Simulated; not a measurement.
## Single-point calculation, with input and output: Zr$_{16}$BO$_{32}$ (charge +1) (part 2 of 3)

The same run, continued: Zr$_{16}$BO$_{32}$ (defect cell, 49 atoms in the cell, total charge +1); DFT PBE, scalar-relativistic, plane waves, PAW, spin-polarised; cutoff 420 eV, 2×2×2 k-mesh, Gaussian smearing of 0.05 eV, collinear spins. The structure derives from an entry of the Crystallography Open Database.

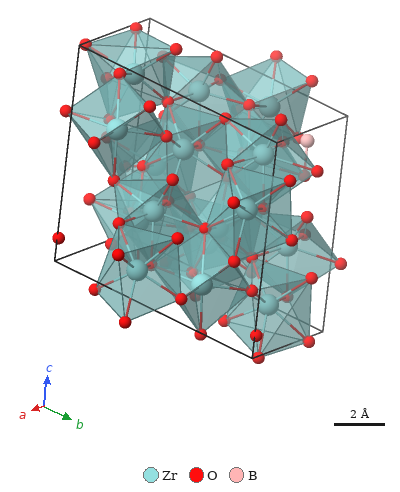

Fig. 1: The input geometry (polyhedral view of the cell of the calculation, seen slightly off an axis; polyhedra are completed across the faces of the cell). An atom can appear more than once, as a periodic image.

Output, continued:
```
--- Forces (eV/Å), atoms counted from 1 ---
  atom   1  Zr    -0.05181286     0.03119751     0.07652255
  atom   2  Zr    -0.04577421    -0.04100774     0.08764778
  atom   3  Zr    -0.00080154    -0.01422081     0.28565850
  atom   4  Zr     0.17442956     0.06652384    -0.06581853
  atom   5  Zr     1.34109600     0.34834535    -0.15069985
  atom   6  Zr    -0.17032009    -0.01355182    -0.01654450
  atom   7  Zr     0.14163408    -0.12929834    -0.05587544
  atom   8  Zr    -1.81680006    -0.05345945    -0.17972023
  atom   9  Zr    -0.01058855    -0.10754306     0.12376134
  atom  10  Zr    -0.06250127    -0.10711291    -0.07007243
  atom  11  Zr     0.02216170     0.05933890     0.95707975
  atom  12  Zr    -0.09905910     0.16444140    -1.02811898
  atom  13  Zr     0.00034748    -0.03610106    -0.08600443
  atom  14  Zr     0.20857523     1.69571875    -0.06925194
  atom  15  Zr    -0.09907160     0.04436420    -0.05681104
  atom  16  Zr    -0.16343423    -2.24072275    -0.20567461
  atom  17  O      0.03993205    -0.02477265    -0.05895464
  atom  18  O     -0.03041038    -0.18525743     0.18362588
  atom  19  O      0.03433346     0.02200639    -0.26722047
  atom  20  O     -0.18541842     0.36441205     0.78900014
  atom  21  O     -0.14439432     0.07563244    -0.03069065
  atom  22  O      0.18416851    -0.25813966    -0.14517663
  atom  23  O      0.03065212     0.02988414     0.11474740
  atom  24  O      0.90342417     0.61611973    -1.04300602
  atom  25  O     -0.10996030    -0.01486301     0.11677134
  atom  26  O     -0.05425252    -0.12645849    -0.06927272
  atom  27  O      0.08930911     0.03989855    -0.17254068
  atom  28  O      0.15363697     0.23831870     0.21763028
  atom  29  O     -0.19318603    -0.17636505    -0.04470691
  atom  30  O      0.30702394     0.33458801    -0.02882713
  atom  31  O     -0.89295592     0.62941495    -0.68740092
  atom  32  O      0.00541369    -0.07487025     0.08121490
  atom  33  O     -0.04616590    -0.04195381    -0.12232701
  atom  34  O     -0.16946371    -0.28028465     0.18001039
  atom  35  O      0.28960259    -0.04053545     0.08557584
  atom  36  O     -0.12937312     0.27455184     0.11630048
  atom  37  O     -0.10626140    -0.10860525    -0.05335107
  atom  38  O      0.23155357     0.22016486    -0.14652088
  atom  39  O     -0.10372221     0.05704791     0.09528694
  atom  40  O      0.44582760    -0.46780208    -0.65733158
  atom  41  O     -0.07330633    -0.06238373     0.01936003
  atom  42  O      0.22408629     0.13869500     0.16557995
  atom  43  O     -0.03883321    -0.03423006    -0.10911274
  atom  44  O      0.60552487    -0.59589391     0.68541160
  atom  45  O     -0.72799420    -0.53035202    -0.71730371
  atom  46  O     -0.04816045    -0.02940439     0.09580025
  atom  47  O     -0.16955408     0.26598037    -0.17302484
  atom  48  O      0.14860670    -0.02669761    -0.02716438
  atom  49  B      0.16224458     0.10524389     2.06152075
  max |Σ_I F_I| component: 1.89e-5 eV/Å
--- Band table (eV; the first three rows and the last of 16) ---
  k-point 0 ↑: bands = ["-36.5226", "-36.3288", "-36.2852", "-36.1737", "-36.1709", "-36.1345", "-36.0026", "-35.9895", "-35.9786", "-35.9523", "-35.9272", "-35.9094", "-35.8967", "-35.8879", "-35.8844", "-35.8516", "-14.9680", "-14.8470", "-14.8285", "-14.7668", "-14.7611", "-14.7177", "-14.6996", "-14.6392", "-14.5914", "-14.5653", "-14.5394", "-14.5234", "-14.5044", "-14.4803", "-14.4477", "-14.4216", "-14.3981", "-14.3621", "-14.3333", "-14.3188", "-14.3053", "-14.2761", "-14.2483", "-14.2347",
      "-14.2305", "-14.2000", "-14.1879", "-14.1721", "-14.1564", "-14.1435", "-14.1235", "-14.1184", "-14.0991", "-14.0725", "-14.0394", "-14.0356", "-14.0205", "-14.0073", "-14.0054", "-13.9669", "-13.9485", "-13.9343", "-13.9186", "-13.9091", "-13.8990", "-13.8882", "-13.8578", "-13.8536", "-8.0936", "-7.1095", "-6.1281", "-5.4944", "-5.3969", "-5.3010", "-5.2628", "-5.2272", "-5.1701", "-5.1572", "-5.0477", "-4.9491", "-4.9361", "-4.8840", "-4.8232", "-4.7954",
      "-4.7457", "-4.7171", "-4.6736", "-4.6425", "-4.5187", "-4.4815", "-4.4675", "-4.3998", "-4.3187", "-4.2558", "-4.2193", "-4.2078", "-4.1754", "-4.1639", "-4.0641", "-3.9348", "4.0927", "5.5255", "5.6500", "5.7850", "6.2900", "6.5908", "6.6763", "6.7915", "6.8392", "6.8922", "6.9556", "6.9876", "7.0928", "7.1431", "7.1960", "7.2533", "7.2808", "7.3399", "7.3892", "7.4006", "7.4573", "7.5234", "7.5766", "7.6735",
      "7.7047", "7.7742", "7.7963", "7.8379", "7.9261", "7.9825", "7.9937", "8.0813", "8.1609", "8.2379", "8.2931", "8.3952", "8.4091", "8.4511", "8.4704", "8.5167", "8.6062", "8.6499", "8.6633", "8.6966", "8.7641", "8.8002", "8.9091", "8.9309", "8.9705", "9.0066", "9.0365", "9.1213", "9.1684", "9.2300", "9.2712", "9.3036", "9.3294", "9.3841", "9.4766", "9.5082", "9.5841", "9.6235", "9.6481", "9.6762",
      "9.7638", "9.7813", "9.8707", "9.9041", "9.9287", "10.0024", "10.0098", "10.0461", "10.0938", "10.1254", "10.1864", "10.2382", "10.2862", "10.3440", "10.4044", "10.4538", "10.5295", "10.5657", "10.6103", "10.6682", "10.7149", "10.7315", "10.8106", "10.8118", "10.9265", "10.9462", "10.9977", "11.0028", "11.0524", "11.2170", "11.3558", "11.4311", "12.0828", "13.8200", "15.3651", "15.5233", "15.5813", "15.6361", "15.6872", "15.7713",
      "15.8416", "15.8696", "15.9682", "16.0275", "16.0723", "16.1017", "16.1576", "16.2039", "16.3484", "16.3922", "16.4935", "16.5288", "16.5809", "16.6455", "16.6773", "16.7653", "16.7918", "16.8626", "16.9535", "17.0231", "17.0589", "17.1310", "17.1437", "17.1698", "17.2334", "17.3032", "17.3163", "17.3547", "17.4030", "17.5508", "17.5923", "17.6511", "17.7418", "17.7877", "17.8672", "18.0002", "18.0788", "18.1388", "18.1554", "18.2563",
      "18.2975", "18.3846", "18.4561"]
  k-point 1 ↑: bands = ["-36.5225", "-36.3287", "-36.2853", "-36.1733", "-36.1712", "-36.1346", "-36.0024", "-35.9898", "-35.9786", "-35.9525", "-35.9268", "-35.9061", "-35.9023", "-35.8860", "-35.8845", "-35.8512", "-14.9640", "-14.8227", "-14.8172", "-14.7640", "-14.7451", "-14.7254", "-14.7009", "-14.6738", "-14.6565", "-14.5804", "-14.5519", "-14.5437", "-14.5175", "-14.4526", "-14.4266", "-14.4127", "-14.3931", "-14.3491", "-14.3422", "-14.3106", "-14.2936", "-14.2866", "-14.2607", "-14.2417",
      "-14.2067", "-14.1936", "-14.1829", "-14.1663", "-14.1300", "-14.1219", "-14.1027", "-14.0803", "-14.0720", "-14.0629", "-14.0573", "-14.0490", "-14.0373", "-14.0114", "-13.9788", "-13.9702", "-13.9643", "-13.9494", "-13.9331", "-13.9133", "-13.8962", "-13.8931", "-13.8849", "-13.8779", "-8.0779", "-7.1229", "-5.8005", "-5.6995", "-5.4523", "-5.4162", "-5.3874", "-5.2567", "-5.2403", "-5.1382", "-5.0562", "-4.9984", "-4.9503", "-4.8997", "-4.8505", "-4.7853",
      "-4.7585", "-4.6817", "-4.6072", "-4.5748", "-4.4694", "-4.4242", "-4.3794", "-4.3566", "-4.3113", "-4.2691", "-4.2410", "-4.1868", "-4.1229", "-4.0982", "-4.0728", "-4.0623", "4.1389", "5.5129", "5.5363", "5.7942", "6.5027", "6.5865", "6.7856", "6.8383", "6.8873", "6.9078", "6.9643", "6.9913", "7.0782", "7.1086", "7.1702", "7.1836", "7.2645", "7.3475", "7.3578", "7.4217", "7.4602", "7.5078", "7.6020", "7.6164",
      "7.6750", "7.7697", "7.8044", "7.8377", "7.9128", "7.9316", "7.9954", "8.0384", "8.1451", "8.1807", "8.2378", "8.2619", "8.2944", "8.3400", "8.4068", "8.4748", "8.5276", "8.5633", "8.6438", "8.6806", "8.7672", "8.8297", "8.8650", "8.9510", "8.9950", "9.0449", "9.0947", "9.1605", "9.1672", "9.2062", "9.2909", "9.3375", "9.3623", "9.4083", "9.4586", "9.5123", "9.5810", "9.6157", "9.6383", "9.7021",
      "9.7197", "9.7391", "9.8804", "9.8953", "9.9204", "9.9797", "9.9963", "10.0230", "10.1408", "10.1728", "10.2243", "10.2853", "10.3240", "10.3490", "10.4554", "10.5372", "10.5997", "10.6482", "10.7274", "10.7649", "10.7931", "10.8068", "10.8373", "10.8985", "10.9503", "10.9892", "11.0487", "11.0794", "11.0955", "11.1395", "11.2096", "11.2670", "12.1304", "13.8387", "15.3413", "15.4688", "15.5248", "15.5594", "15.6801", "15.7648",
      "15.8706", "15.9059", "15.9958", "16.0226", "16.0711", "16.1358", "16.2212", "16.2438", "16.2971", "16.3629", "16.4700", "16.4820", "16.5438", "16.6469", "16.6879", "16.6985", "16.7808", "16.8721", "16.8978", "16.9546", "16.9606", "17.0115", "17.1012", "17.1736", "17.2115", "17.2586", "17.3332", "17.3534", "17.3997", "17.4644", "17.5962", "17.7104", "17.7375", "17.8477", "17.8729", "18.0523", "18.1377", "18.1766", "18.2338", "18.3625",
      "18.3936", "18.4636", "18.5471"]
  k-point 2 ↑: bands = ["-36.5225", "-36.3287", "-36.2852", "-36.1737", "-36.1709", "-36.1345", "-36.0016", "-35.9911", "-35.9782", "-35.9524", "-35.9271", "-35.9067", "-35.9023", "-35.8861", "-35.8831", "-35.8517", "-14.9610", "-14.8422", "-14.8141", "-14.7675", "-14.7396", "-14.7254", "-14.6935", "-14.6721", "-14.6310", "-14.5773", "-14.5487", "-14.5394", "-14.5165", "-14.4884", "-14.4535", "-14.4182", "-14.3758", "-14.3541", "-14.3324", "-14.3185", "-14.2914", "-14.2810", "-14.2562", "-14.2296",
      "-14.2170", "-14.1860", "-14.1726", "-14.1661", "-14.1600", "-14.1205", "-14.0973", "-14.0872", "-14.0714", "-14.0598", "-14.0461", "-14.0325", "-14.0188", "-14.0099", "-13.9975", "-13.9776", "-13.9636", "-13.9482", "-13.9368", "-13.9241", "-13.9018", "-13.8950", "-13.8918", "-13.8591", "-8.0798", "-7.1146", "-5.7790", "-5.7122", "-5.5566", "-5.4560", "-5.3063", "-5.2183", "-5.1569", "-5.1108", "-5.0692", "-5.0362", "-4.9295", "-4.9110", "-4.8523", "-4.8152",
      "-4.7811", "-4.7254", "-4.6575", "-4.5119", "-4.4635", "-4.4202", "-4.3903", "-4.3254", "-4.3073", "-4.2876", "-4.2690", "-4.1698", "-4.1400", "-4.1177", "-4.0483", "-4.0287", "4.1111", "5.5039", "5.6412", "5.8413", "6.5731", "6.7468", "6.7780", "6.8140", "6.8663", "6.9193", "6.9241", "6.9773", "7.0297", "7.0382", "7.1736", "7.1917", "7.2294", "7.2797", "7.3035", "7.3126", "7.3986", "7.5175", "7.5806", "7.6286",
      "7.6709", "7.7008", "7.7934", "7.8177", "7.8820", "7.9433", "8.0090", "8.0555", "8.0900", "8.1222", "8.1906", "8.2472", "8.3228", "8.3484", "8.3809", "8.4766", "8.5318", "8.5671", "8.5977", "8.6838", "8.7393", "8.8679", "8.8772", "8.9500", "9.0207", "9.0293", "9.1109", "9.2028", "9.2515", "9.2930", "9.3416", "9.4156", "9.4632", "9.4674", "9.5413", "9.5893", "9.6206", "9.6749", "9.6942", "9.7141",
      "9.7240", "9.8535", "9.8827", "9.9552", "9.9886", "10.0506", "10.0680", "10.1150", "10.1261", "10.1726", "10.2006", "10.2508", "10.2794", "10.3368", "10.3717", "10.4251", "10.4511", "10.5386", "10.6228", "10.6928", "10.7390", "10.7664", "10.7815", "10.8520", "10.9272", "10.9926", "11.0471", "11.0914", "11.1118", "11.1641", "11.2069", "11.2238", "12.1539", "13.7768", "15.2880", "15.4892", "15.5977", "15.6356", "15.7332", "15.7862",
      "15.8292", "15.9153", "15.9731", "16.0396", "16.1128", "16.1528", "16.2030", "16.2524", "16.3072", "16.3866", "16.4353", "16.4712", "16.5503", "16.5909", "16.6490", "16.6679", "16.8249", "16.8731", "16.9272", "16.9298", "16.9707", "17.0508", "17.0983", "17.1391", "17.2513", "17.2909", "17.3289", "17.4150", "17.4528", "17.5785", "17.6846", "17.7150", "17.7892", "17.8163", "17.8508", "17.9012", "18.0473", "18.1086", "18.1871", "18.2572",
      "18.3504", "18.4192", "18.4940"]
  k-point 7 ↓: bands = ["-36.5225", "-36.3287", "-36.2852", "-36.1730", "-36.1715", "-36.1346", "-36.0017", "-35.9912", "-35.9780", "-35.9523", "-35.9270", "-35.9069", "-35.9026", "-35.8855", "-35.8842", "-35.8510", "-14.9692", "-14.8488", "-14.8228", "-14.7765", "-14.7707", "-14.6984", "-14.6802", "-14.6704", "-14.6216", "-14.5627", "-14.5340", "-14.5007", "-14.4875", "-14.4585", "-14.4483", "-14.4326", "-14.3928", "-14.3837", "-14.3632", "-14.3568", "-14.3222", "-14.2833", "-14.2378", "-14.2301",
      "-14.2049", "-14.2002", "-14.1877", "-14.1532", "-14.1397", "-14.1295", "-14.1045", "-14.0926", "-14.0659", "-14.0572", "-14.0503", "-14.0435", "-14.0089", "-14.0016", "-13.9815", "-13.9704", "-13.9482", "-13.9381", "-13.9335", "-13.9174", "-13.9121", "-13.8997", "-13.8931", "-13.8824", "-8.0695", "-7.1214", "-5.6681", "-5.5478", "-5.4952", "-5.4315", "-5.3884", "-5.3204", "-5.3138", "-5.2219", "-5.1729", "-5.0434", "-4.9859", "-4.9303", "-4.8791", "-4.7862",
      "-4.7459", "-4.7080", "-4.6056", "-4.5734", "-4.5004", "-4.4061", "-4.3736", "-4.3169", "-4.2546", "-4.2488", "-4.2184", "-4.1746", "-4.0821", "-4.0719", "-4.0454", "-4.0297", "4.1481", "5.4830", "5.5439", "5.8671", "6.5859", "6.6826", "6.7233", "6.7500", "6.8200", "6.9110", "7.0389", "7.0765", "7.1404", "7.1968", "7.2226", "7.3041", "7.3198", "7.3658", "7.4345", "7.4366", "7.4653", "7.5415", "7.5520", "7.5732",
      "7.5835", "7.6943", "7.7249", "7.7726", "7.7902", "7.8130", "7.8738", "7.9114", "7.9756", "8.0201", "8.1011", "8.2021", "8.2557", "8.3279", "8.3899", "8.4582", "8.5182", "8.5791", "8.6547", "8.7705", "8.7773", "8.8765", "8.9182", "8.9569", "9.0246", "9.0408", "9.0811", "9.1451", "9.1493", "9.2016", "9.2580", "9.2833", "9.3992", "9.4310", "9.4662", "9.5087", "9.5250", "9.5733", "9.6682", "9.7111",
      "9.7758", "9.8351", "9.8435", "9.9250", "9.9381", "9.9621", "10.0088", "10.0251", "10.1036", "10.1515", "10.2674", "10.2768", "10.4474", "10.4759", "10.5324", "10.5542", "10.5893", "10.6708", "10.6933", "10.7050", "10.8158", "10.8322", "10.8709", "10.9427", "10.9653", "11.0149", "11.0787", "11.1214", "11.1509", "11.1903", "11.3072", "11.4087", "12.1750", "13.7169", "15.2578", "15.4200", "15.5070", "15.5853", "15.6877", "15.7346",
      "15.7657", "15.7847", "15.8954", "16.0043", "16.1083", "16.1744", "16.2082", "16.2611", "16.3271", "16.3666", "16.4747", "16.5770", "16.6116", "16.6502", "16.7176", "16.7497", "16.7797", "16.8264", "16.9111", "16.9272", "16.9639", "16.9972", "17.0591", "17.1516", "17.1874", "17.3074", "17.4189", "17.4908", "17.5168", "17.6020", "17.6619", "17.7620", "17.7811", "17.8553", "17.9445", "18.0023", "18.0210", "18.0969", "18.1380", "18.1957",
      "18.2387", "18.3598", "18.3743"]
```

The run behind this (49 atoms in its input) took 6.1 min of wall time on 4 threads of Intel Xeon at 2.5 GHz (Skylake/Cascade Lake), with a peak memory of 3.7 GiB. The command was `dft run input.yaml --threads 4 --pin off --max-ram 10240MiB --backend cpu --events-out ev --progress --plain --runs-dir out`. The host was shared, so the time is rough. The program was a development build.
